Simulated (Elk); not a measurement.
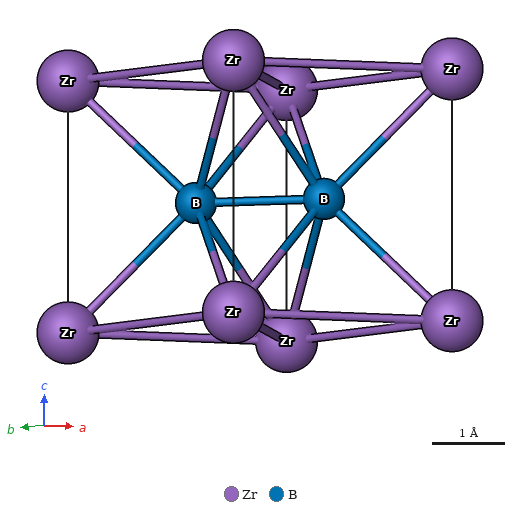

Figure 1. The structure as given in the input (ball-and-stick view of the cell of the calculation, seen at an oblique angle). Near neighbours in the crystal (not all of them lie inside the picture): Zr has 12 B at 2.54 Å and 6 Zr at 3.17 Å; B has 3 B at 1.83 Å and 6 Zr at 2.54 Å.

# Density-of-states calculation of ZrB2

ZrB2 (P6/mmm, 3 atoms in the cell), computed with DFT, LDA (Perdew-Wang), all-electron APW+lo, Dirac cores, scalar-relativistic bands, no spin polarisation (Elk 11.2.3 (patched build)).

The structure derives from an entry of the Crystallography Open Database.

### Standard output
```
┌─────────────────────────────────┐
│ Elk code version 11.2.3 started │
└─────────────────────────────────┘

┌──────────────────┐
│ Current task : 0 │
└──────────────────┘

Warning(gndstate): core states of species 2 leak from the muffin-tin :   0.2257927332E-03

┌───────────────────┐
│ Current task : 10 │
└───────────────────┘

Info(writedos):
 Total density of states written to TDOS.OUT

 Partial density of states written to PDOS_Sss_Aaaaa.OUT
 for all species and atoms

 Spin-quantisation axis :    0.000000000       0.000000000       1.000000000

 Eigenvalues of a random matrix symmetrised with the site
 symmetries in the Yₗₘ basis written to ELMIREP.OUT for all
 species and atoms. Degenerate eigenvalues correspond to
 irreducible representations of each site symmetry group

 Interstitial density of states written to IDOS.OUT

 Fermi energy is at zero in plots

 DOS units are states/Hartree/unit cell

┌──────────────────┐
│ Elk code stopped │
└──────────────────┘
```

### INFO.OUT (set-up, first and last loops)
```
┌─────────────────────────┐
│ Elk code version 11.2.3 │
└─────────────────────────┘

All units are atomic (Hartree, Bohr, etc.)

┌─────────────────────────────────────────────────┐
│ Ground-state run starting from atomic densities │
└─────────────────────────────────────────────────┘

Lattice vectors :
   5.990431815       0.000000000       0.000000000
  -2.995215908       5.187866131       0.000000000
   0.000000000       0.000000000       6.676402398

Reciprocal lattice vectors :
   1.048870182      0.6055654818      -0.000000000
   0.000000000       1.211130964       0.000000000
   0.000000000      -0.000000000      0.9411034465

Unit cell volume      :    207.4862849
Brillouin zone volume :    1.195501734

Muffin-tin inner radius fraction :   0.1000000000E-01

Nuclei treated as point charges

Species : 1 (Zr)
 parameters loaded from : Zr.in
 name : zirconium
 nuclear charge    :   -40.00000000
 electronic charge :    40.00000000
 atomic mass :    166291.1793
 muffin-tin radius :    2.370000000
 number of radial points in muffin-tin :    897
 inner part over the whole radius :   0.9671069190E-02
 number on inner part of muffin-tin    :    641
 approximate nuclear radius :   0.8202877663E-04
 number of mesh points to nuclear radius :    330
 atomic positions (lattice), magnetic fields (Cartesian) :
  1 :   0.00000000  0.00000000  0.00000000    0.00000000  0.00000000  0.00000000

Species : 2 (B)
 parameters loaded from : B.in
 name : boron
 nuclear charge    :   -5.000000000
 electronic charge :    5.000000000
 atomic mass :    19707.24742
 muffin-tin radius :    1.640000000
 number of radial points in muffin-tin :    449
 inner part over the whole radius :   0.9720543778E-02
 number on inner part of muffin-tin    :    309
 approximate nuclear radius :   0.4534157419E-04
 number of mesh points to nuclear radius :    132
 atomic positions (lattice), magnetic fields (Cartesian) :
  1 :   0.33333333 -0.33333333  0.50000000    0.00000000  0.00000000  0.00000000
  2 :  -0.33333333  0.33333333  0.50000000    0.00000000  0.00000000  0.00000000

Total number of atoms per unit cell :    3
Total muffin-tin volume :    92.71443525
 ratio of muffin-tin to unit cell volume :   0.4468460905

Spin treatment :
 spin-unpolarised

Number of Bravais lattice symmetries :   24
Number of crystal symmetries         :   24
Crystal has inversion symmetry
Real symmetric eigensolver will be used

k-point grid :      9     9     7
k-point offset :    0.000000000       0.000000000       0.000000000
k-point set is reduced with full crystal symmetry group
Total number of k-points :       48

Muffin-tin radius times maximum |G+k| :    7.000000000
 using average radius
Maximum |G+k| for APW functions       :    3.716814159
Maximum (1/2)|G+k|²                   :    6.907353747
Maximum |G| for potential and density :    12.00000000
Constant for pseudocharge density :    7
 order of it for each species :   14  14
 order of it for pair densities of each species (exact exchange by exxq0 0: 14) :   14   6
Radial integration step length :    4

G-vector grid sizes :     24    24    27
Number of G-vectors :     6085

Maximum angular momentum used for
 APW functions            :    8
 outer part of muffin-tin :    6
 inner part of muffin-tin :    3

Total nuclear charge    :   -50.00000000
Total core charge       :    32.00000000
Total valence charge    :    18.00000000
Total excess charge     :    0.000000000
Total electronic charge :    50.00000000

Effective Wigner radius, rₛ :   0.9968816313

Number of empty states         :     30
Total number of valence states :     40
Total number of core states    :     32

Third-order local-orbitals added for an l without core states : T
Total number of local-orbitals :     27

Exchange-correlation functional :      3     0     0
 Perdew-Wang/Ceperley-Alder, Phys. Rev. B 45, 13244 (1992)
 gradient requirement :    0
 local density approximation (LDA)

Smearing type :    3
 Fermi-Dirac
Smearing width :   0.3000000000E-02
Effective electronic temperature (K) :    947.3250744

Mixing type :    3
 Broyden mixing, J. Phys. A: Math. Gen. 17, L317 (1984)

Kohn-Sham potential initialised from atomic data

┌──────────────────────────────┐
│ Self-consistent loop started │
└──────────────────────────────┘

┌─────────────────┐
│ Loop number : 1 │
└─────────────────┘

Energies :
 Fermi                       :     0.34458196036391
 sum of occupied eigenvalues :     -2148.7099818521
 electron kinetic            :      3759.3859546788
 core electron kinetic       :      3686.5671044843
 Coulomb                     :     -7286.7140396178
 Coulomb potential           :     -5755.5775936997
 nuclear-nuclear             :     -446.65227272129
 electron-nuclear            :     -7933.1193864206
 Hartree                     :      1093.0576195241
 Madelung                    :     -4408.9252427679
 xc potential                :     -152.51834283119
 exchange                    :     -113.69474155879
 correlation                 :     -4.3332300786687
 electron entropic           :    -0.37567861355495E-03
 total energy                :     -3645.3564322551

Charges :
 core                        :    32.00000000
 valence                     :    18.00000000
 interstitial                :    5.119597128
 muffin-tins (core leakage)
  species : 1 (Zr)
   atom 1                    :    37.12927557     (  0.1474903549E-04)
  species : 2 (B)
   atom 1                    :    3.875563649     (  0.2288674205E-03)
   atom 2                    :    3.875563649     (  0.2288674205E-03)
 total in muffin-tins        :    44.88040287
 total calculated charge     :    49.99951865
 total charge                :    50.00000000
 error                       :   0.4813464628E-03

┌─────────────────┐
│ Loop number : 2 │
└─────────────────┘

Energies :
 Fermi                       :     0.34542768276066
 sum of occupied eigenvalues :     -2148.7369921020
 electron kinetic            :      3759.4099936797
 core electron kinetic       :      3686.6350649039
 Coulomb                     :     -7286.7839238013
 Coulomb potential           :     -5755.4924652934
 nuclear-nuclear             :     -446.65227272129
 electron-nuclear            :     -7933.3464917546
 Hartree                     :      1093.2148406747
 Madelung                    :     -4409.0376911545
 xc potential                :     -152.65452048830
 exchange                    :     -113.69752684515
 correlation                 :     -4.3332681458773
 electron entropic           :    -0.37372705804383E-03
 total energy                :     -3645.4050988396

Charges :
 core                        :    32.00000000
 valence                     :    18.00000000
 interstitial                :    5.120617829
 muffin-tins (core leakage)
  species : 1 (Zr)
   atom 1                    :    37.13898149     (  0.1472281162E-04)
  species : 2 (B)
   atom 1                    :    3.870200339     (  0.2289456766E-03)
   atom 2                    :    3.870200339     (  0.2289456766E-03)
 total in muffin-tins        :    44.87938217
 total calculated charge     :    49.99952088
 total charge                :    50.00000000
 error                       :   0.4791224859E-03

RMS change in Kohn-Sham potential (target) :   0.1612835064     (  0.1000000000E-05)
Absolute change in total energy (target)   :   0.4866658453E-01 (  0.1000000000E-04)

[... loops left out ...]

┌──────────────────┐
│ Loop number : 16 │
└──────────────────┘

Energies :
 Fermi                       :     0.45275971081135
 sum of occupied eigenvalues :     -2145.4891416529
 electron kinetic            :      3762.6008016126
 core electron kinetic       :      3686.9114379229
 Coulomb                     :     -7289.1329090666
 Coulomb potential           :     -5751.5778032534
 nuclear-nuclear             :     -446.65227272129
 electron-nuclear            :     -7942.0790019938
 Hartree                     :      1099.5983656485
 Madelung                    :     -4413.3440074399
 xc potential                :     -156.51214001203
 exchange                    :     -113.81001068555
 correlation                 :     -4.3352840326787
 electron entropic           :    -0.33284645109180E-03
 total energy                :     -3644.6777350187

Charges :
 core                        :    32.00000000
 valence                     :    18.00000000
 interstitial                :    5.134696801
 muffin-tins (core leakage)
  species : 1 (Zr)
   atom 1                    :    37.56844354     (  0.1389271617E-04)
  species : 2 (B)
   atom 1                    :    3.648429830     (  0.2257927363E-03)
   atom 2                    :    3.648429830     (  0.2257927363E-03)
 total in muffin-tins        :    44.86530320
 total calculated charge     :    49.99958582
 total charge                :    50.00000000
 error                       :   0.4141760603E-03

RMS change in Kohn-Sham potential (target) :   0.1132759732E-07 (  0.1000000000E-05)
Absolute change in total energy (target)   :   0.6058189228E-05 (  0.1000000000E-04)

Convergence targets achieved

┌──────────────────┐
│ Loop number : 17 │
└──────────────────┘

Energies :
 Fermi                       :     0.45275972064943
 sum of occupied eigenvalues :     -2145.4891411948
 electron kinetic            :      3762.6008022495
 core electron kinetic       :      3686.9114383977
 Coulomb                     :     -7289.1329092511
 Coulomb potential           :     -5751.5778033078
 nuclear-nuclear             :     -446.65227272129
 electron-nuclear            :     -7942.0790023161
 Hartree                     :      1099.5983657863
 Madelung                    :     -4413.3440075972
 xc potential                :     -156.51214013658
 exchange                    :     -113.81001069736
 correlation                 :     -4.3352840330560
 electron entropic           :    -0.33284643139589E-03
 total energy                :     -3644.6777345784

Charges :
 core                        :    32.00000000
 valence                     :    18.00000000
 interstitial                :    5.134696774
 muffin-tins (core leakage)
  species : 1 (Zr)
   atom 1                    :    37.56844354     (  0.1389271917E-04)
  species : 2 (B)
   atom 1                    :    3.648429843     (  0.2257927332E-03)
   atom 2                    :    3.648429843     (  0.2257927332E-03)
 total in muffin-tins        :    44.86530323
 total calculated charge     :    49.99958582
 total charge                :    50.00000000
 error                       :   0.4141760696E-03

┌──────────────────────────────┐
│ Self-consistent loop stopped │
└──────────────────────────────┘

Warning : core states of species 2 leak from the muffin-tin :   0.2257927332E-03

Wrote STATE.OUT
```

### File EVALCORE.OUT
```
Species :    1 (Zr), atom :    1
 n =  1, l =  0, k =  1 :   -653.1369856
 n =  2, l =  0, k =  1 :   -89.91530179
 n =  2, l =  1, k =  1 :   -82.31354323
 n =  2, l =  1, k =  2 :   -79.16387048
 n =  3, l =  0, k =  1 :   -14.14176142
 n =  3, l =  1, k =  1 :   -11.31058028
 n =  3, l =  1, k =  2 :   -10.80836080
 n =  3, l =  2, k =  2 :   -5.796630891
 n =  3, l =  2, k =  3 :   -5.704795296

Species :    2 (B), atom :    1
 n =  1, l =  0, k =  1 :   -5.837261596

Species :    2 (B), atom :    2
 n =  1, l =  0, k =  1 :   -5.837261596
```

### File LINENGY.OUT
```
Species : 1 (Zr), atom : 1
 APW functions :
  l = 0, energy derivative = 0 :   0.1500000000
  l = 1, energy derivative = 0 :   0.1500000000
  l = 2, energy derivative = 0 :   0.1500000000
  l = 3, energy derivative = 0 :   0.1500000000
  l = 4, energy derivative = 0 :   0.1500000000
  l = 5, energy derivative = 0 :   0.1500000000
  l = 6, energy derivative = 0 :   0.1500000000
  l = 7, energy derivative = 0 :   0.1500000000
  l = 8, energy derivative = 0 :   0.1500000000
 local-orbital functions :
  l.o. = 1, l = 0, energy derivative = 0 :   0.1500000000
  l.o. = 1, l = 0, energy derivative = 1 :   0.1500000000
  l.o. = 2, l = 1, energy derivative = 0 :   0.1500000000
  l.o. = 2, l = 1, energy derivative = 1 :   0.1500000000
  l.o. = 3, l = 2, energy derivative = 0 :   0.1500000000
  l.o. = 3, l = 2, energy derivative = 1 :   0.1500000000
  l.o. = 4, l = 0, energy derivative = 0 :   0.1500000000
  l.o. = 4, l = 0, energy derivative = 0 :   -1.322711563
  l.o. = 5, l = 1, energy derivative = 0 :   0.1500000000
  l.o. = 5, l = 1, energy derivative = 0 :  -0.4990564163

Species : 2 (B), atom : 1
 APW functions :
  l = 0, energy derivative = 0 :   0.1500000000
  l = 1, energy derivative = 0 :   0.1500000000
  l = 2, energy derivative = 0 :   0.1500000000
  l = 3, energy derivative = 0 :   0.1500000000
  l = 4, energy derivative = 0 :   0.1500000000
  l = 5, energy derivative = 0 :   0.1500000000
  l = 6, energy derivative = 0 :   0.1500000000
  l = 7, energy derivative = 0 :   0.1500000000
  l = 8, energy derivative = 0 :   0.1500000000
 local-orbital functions :
  l.o. = 1, l = 0, energy derivative = 0 :   0.1500000000
  l.o. = 1, l = 0, energy derivative = 1 :   0.1500000000
  l.o. = 2, l = 1, energy derivative = 0 :   0.1500000000
  l.o. = 2, l = 1, energy derivative = 1 :   0.1500000000
  l.o. = 3, l = 1, energy derivative = 0 :   0.1500000000
  l.o. = 3, l = 1, energy derivative = 1 :   0.1500000000
  l.o. = 3, l = 1, energy derivative = 2 :   0.1500000000

Species : 2 (B), atom : 2
 APW functions :
  l = 0, energy derivative = 0 :   0.1500000000
  l = 1, energy derivative = 0 :   0.1500000000
  l = 2, energy derivative = 0 :   0.1500000000
  l = 3, energy derivative = 0 :   0.1500000000
  l = 4, energy derivative = 0 :   0.1500000000
  l = 5, energy derivative = 0 :   0.1500000000
  l = 6, energy derivative = 0 :   0.1500000000
  l = 7, energy derivative = 0 :   0.1500000000
  l = 8, energy derivative = 0 :   0.1500000000
 local-orbital functions :
  l.o. = 1, l = 0, energy derivative = 0 :   0.1500000000
  l.o. = 1, l = 0, energy derivative = 1 :   0.1500000000
  l.o. = 2, l = 1, energy derivative = 0 :   0.1500000000
  l.o. = 2, l = 1, energy derivative = 1 :   0.1500000000
  l.o. = 3, l = 1, energy derivative = 0 :   0.1500000000
  l.o. = 3, l = 1, energy derivative = 1 :   0.1500000000
  l.o. = 3, l = 1, energy derivative = 2 :   0.1500000000
```

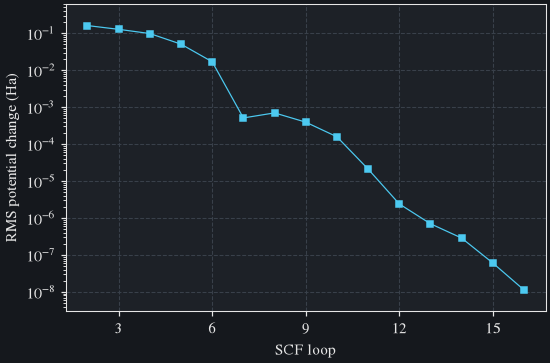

Figure 2. Convergence of the self-consistent field: RMS potential change against the SCF loop. The residual falls almost steadily, with no more than small rises.

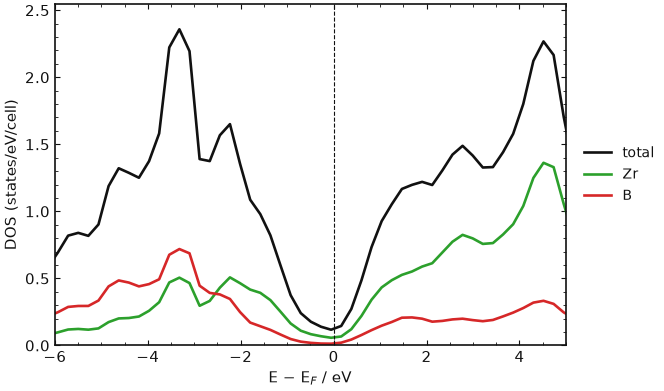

Figure 3. Density of states (resolved by atom and angular momentum inside the muffin-tin spheres), with energies from the Fermi level.

The run was set up as follows.

### Input (elk.in)
```
tasks
  0
  10

xctype
  3

rgkmax
  7.0

gmaxvr
  12.0

lmaxapw
  8

lmaxo
  6

lmaxi
  3

nrmtscf
  1.5

nempty
  10

epspot
  1e-06

epsengy
  1e-05

maxscl
  120

lradstp
  4

swidth
  0.003

sppath
  './'

avec
  5.99043181506 0.00000000000 0.00000000000
  -2.99521590753 5.18786613149 0.00000000000
  0.00000000000 0.00000000000 6.67640239830

atoms
  2
  'Zr.in'
  1
  0.000000000000 0.000000000000 0.000000000000   0.000 0.000 0.000
  'B.in'
  2
  0.333333333000 0.666666667000 0.500000000000   0.000 0.000 0.000
  0.666666667000 0.333333333000 0.500000000000   0.000 0.000 0.000

ngridk
  9 9 7

wplot
  150 100 1
  -0.45 0.75
```

Launch command:
```bash
OMP_NUM_THREADS=1 elk
```

### Results in brief

| quantity | value |
| --- | --- |
| outcome | converged |
| space group (tolerance 0.01 Å) | P6/mmm (191) |
| total energy | −3644.677735 hartree |
| Fermi energy | 0.452760 hartree |
| hardware | 1 thread of Intel Xeon @ 2.90GHz (Ice Lake), 64 GiB of memory available, shared host |
| wall time | 28 s |
| peak memory | 0.06 GiB |

### Remarks

The program warns: core states of species 2 leak from the muffin-tin.
